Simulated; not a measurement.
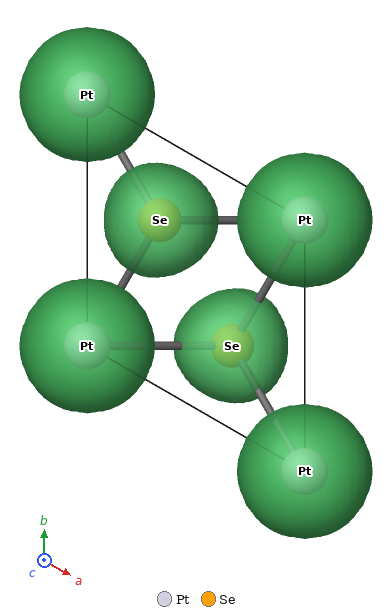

PtSe$_{2}$. Isosurface of the valence charge density (pseudo) at 0.8 e/Å³ (green), seen along the c axis. Sticks mark near contacts.

Space group P-3m1; changed on purpose from its base cell (volume × 1.06, shape and atoms relaxed); computed pressure about −2 GPa in this cell.

Computed with DFT PBE+D3(BJ), scalar-relativistic, plane waves, PAW.

The density is the valence pseudo-density of a PAW calculation; it isn't the true density close to the nuclei.

How is the density connected at this value?

At this value the density breaks into separate islands; it holds about 75 % of the electrons treated as valence (semicore included). It bridges none of the near contacts. It is pinched off along the shortest Pt–Se (2.54 Å) contacts. On the grid the lowest density along these lines, outside the cores, is 0.55 e/Å³ (Pt–Se, 2.54 Å).

Metal or insulator at this level of theory?

It has no gap at the Fermi level in this calculation; for some compounds with open d or f shells that is a failure of the functional, or of the magnetic order tried, and not a property.

A run of the PBE+D3(BJ) fixed-volume relaxation behind this (3 atoms in its input) took 2.3 min (wall time) on one thread of AMD EPYC 7R43 (Zen 3). Command: `dft run input.yaml --threads 1 --pin off --max-ram 2560MiB --backend cpu --events-out ev --progress --plain --runs-dir out`. The host was shared, and the program was a development build.
